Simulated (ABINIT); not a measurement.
```yaml
crystal:
  lattice:
    - [5.80508, 0.00000, 0.00000]
    - [-2.90254, 5.02734, 0.00000]
    - [0.00000, 0.00000, 10.46332]
  atoms:
    - { symbol: Zr, position: [0.67206, 0.00539, 0.16667] }
    - { symbol: Zr, position: [0.33873, 0.33873, 0.50000] }
    - { symbol: Zr, position: [0.00539, 0.67206, 0.83333] }
    - { symbol: Zr, position: [0.33333, 0.32794, 0.16667] }
    - { symbol: Zr, position: [0.00000, 0.66127, 0.50000] }
    - { symbol: Zr, position: [0.66667, 0.99461, 0.83333] }
    - { symbol: Zr, position: [0.99461, 0.66667, 0.16667] }
    - { symbol: Zr, position: [0.66127, 0.00000, 0.50000] }
    - { symbol: Zr, position: [0.32794, 0.33333, 0.83333] }
    - { symbol: S, position: [0.33333, 0.66667, 0.33169] }
    - { symbol: S, position: [0.00000, 0.00000, 0.66502] }
    - { symbol: S, position: [0.66667, 0.33333, 0.99836] }
    - { symbol: S, position: [0.33333, 0.66667, 0.00164] }
    - { symbol: S, position: [0.00000, 0.00000, 0.33498] }
    - { symbol: S, position: [0.66667, 0.33333, 0.66831] }
```

Space group R32; a cell that goes back to a database of computed crystals (as listed there, or changed since), not necessarily the ambient phase; computed pressure about −8 GPa in this cell.

Computed with Kohn-Sham DFT of a periodic cell, LDA, JTH PAW LDA v2.0 in ABINIT.

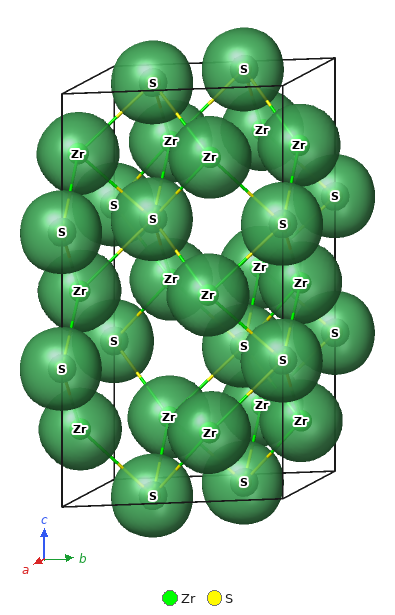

Zr$_{3}$S$_{2}$. Isosurface of the valence pseudo-density at 0.5 e/Å³ (green), seen slightly off an axis. Sticks mark near contacts.

The density is the valence pseudo-density of a PAW calculation; it isn't the true density close to the nuclei.

What does this surface tell about the bonding?

Answer. At this value the density breaks into separate islands; it holds about 70 % of the electrons treated as valence. It bridges none of the near contacts. It is pinched off along the sampled Zr–S (2.60 Å) contacts. On the grid the lowest density along these lines, outside the cores, is 0.35 e/Å³ (Zr–S, 2.60 Å).

Cost: the LDA band structure behind this (5 atoms in its input) needed 34 s of wall time on 4 MPI ranks of Arm Neoverse V1. The command was `mpirun --bind-to none -np 4 abinit run.abi > log 2>&1`. The host was shared, so the time is rough.
